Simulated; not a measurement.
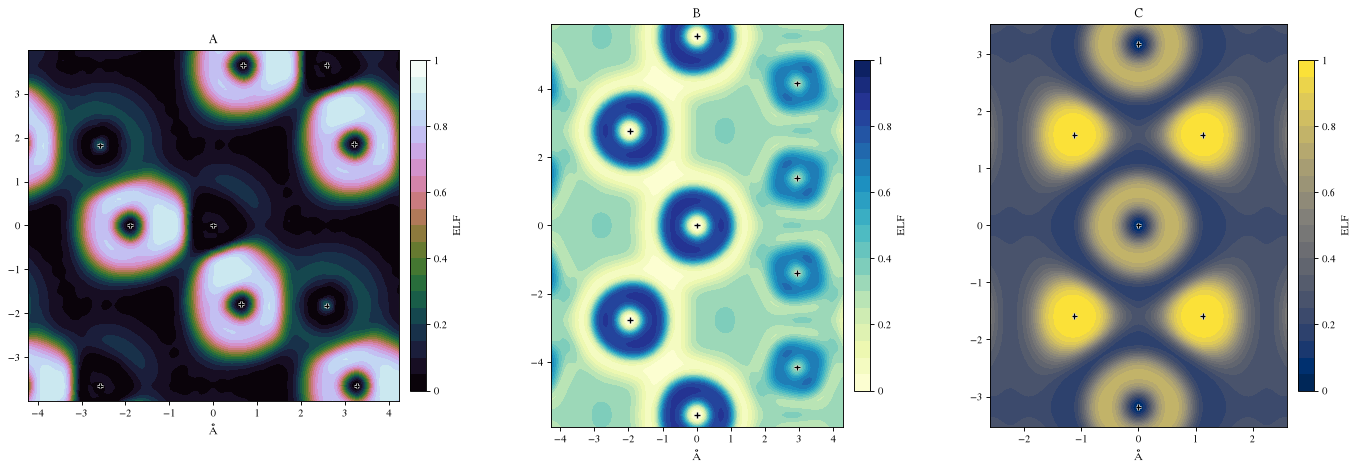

The electron localisation function of 3 systems, each on a plane through atoms (crosses mark nuclei in the plane).

All numbers below come from an electronic-structure code, DFT PBEsol, scalar-relativistic, plane waves, PAW.

System 1: AlGa3N4, the (010) plane of the calculation cell. Space group P-43m; a cell that goes back to a database of computed crystals (as listed there, or changed since), not necessarily the ambient phase.

System 2: SrIr2, the (011) plane of the conventional cell. Space group Fd-3m; computed pressure about −11 GPa in this cell; computed without spin polarisation.

```
CELL_PARAMETERS angstrom
7.84900 0.00000 0.00000
0.00000 7.84900 0.00000
0.00000 0.00000 7.84900
ATOMIC_POSITIONS crystal
Sr 0.00000 0.00000 0.00000
Sr 0.50000 0.50000 0.00000
Sr 0.50000 0.00000 0.50000
Sr 0.00000 0.50000 0.50000
Sr 0.25000 0.25000 0.25000
Sr 0.75000 0.75000 0.25000
Sr 0.75000 0.25000 0.75000
Sr 0.25000 0.75000 0.75000
Ir 0.62500 0.12500 0.12500
Ir 0.12500 0.62500 0.12500
Ir 0.12500 0.12500 0.62500
Ir 0.62500 0.62500 0.62500
Ir 0.62500 0.37500 0.37500
Ir 0.12500 0.87500 0.37500
Ir 0.12500 0.37500 0.87500
Ir 0.62500 0.87500 0.87500
Ir 0.87500 0.37500 0.12500
Ir 0.37500 0.87500 0.12500
Ir 0.37500 0.37500 0.62500
Ir 0.87500 0.87500 0.62500
Ir 0.87500 0.12500 0.37500
Ir 0.37500 0.62500 0.37500
Ir 0.37500 0.12500 0.87500
Ir 0.87500 0.62500 0.87500
```

System 3: NbH2, the (110) plane of the conventional cell. Space group Fm-3m; computed pressure about 3 GPa in this cell; computed without spin polarisation.

```yaml
crystal:
  lattice:
    - [4.49772, 0.00000, 0.00000]
    - [0.00000, 4.49772, 0.00000]
    - [0.00000, 0.00000, 4.49772]
  atoms:
    - { symbol: Nb, position: [0.00000, 0.00000, 0.00000] }
    - { symbol: Nb, position: [0.50000, 0.50000, 0.00000] }
    - { symbol: Nb, position: [0.50000, 0.00000, 0.50000] }
    - { symbol: Nb, position: [0.00000, 0.50000, 0.50000] }
    - { symbol: H, position: [0.25000, 0.25000, 0.25000] }
    - { symbol: H, position: [0.75000, 0.75000, 0.25000] }
    - { symbol: H, position: [0.75000, 0.25000, 0.75000] }
    - { symbol: H, position: [0.25000, 0.75000, 0.75000] }
    - { symbol: H, position: [0.75000, 0.25000, 0.25000] }
    - { symbol: H, position: [0.25000, 0.75000, 0.25000] }
    - { symbol: H, position: [0.25000, 0.25000, 0.75000] }
    - { symbol: H, position: [0.75000, 0.75000, 0.75000] }
```

> Which map belongs to which system?

Panel A is system 1, AlGa3N4: the plane holds Al, Ga and N. Al–N (1.90 Å): the ELF peaks at about 0.90 between the atoms, as expected for a shared but strongly polarised pair. Panel B is system 2, SrIr2: the plane holds Sr and Ir. Ir–Ir (2.78 Å): the ELF is about 0.35 at the midpoint. Panel C is system 3, NbH2: the plane holds Nb and H. Nb–H (1.95 Å): the ELF climbs to about 1 towards the hydrogen.

Wall-clock times: PBEsol single point (2 runs, 6 to 32 atoms), 6.8 to 13 s each on 1 to 4 threads; PBEsol cell relaxation (3 atoms), 14 s on one thread. They ran on Arm Neoverse V1 or Arm Neoverse V2. Launch command of the longest: `dft run input.yaml --threads 1 --pin off --max-ram 3072MiB --backend cpu --events-out ev --progress --plain --runs-dir out`. The times give a sense of scale, and aren't a controlled comparison. The hosts were shared, so the times are rough. The program was a development build.
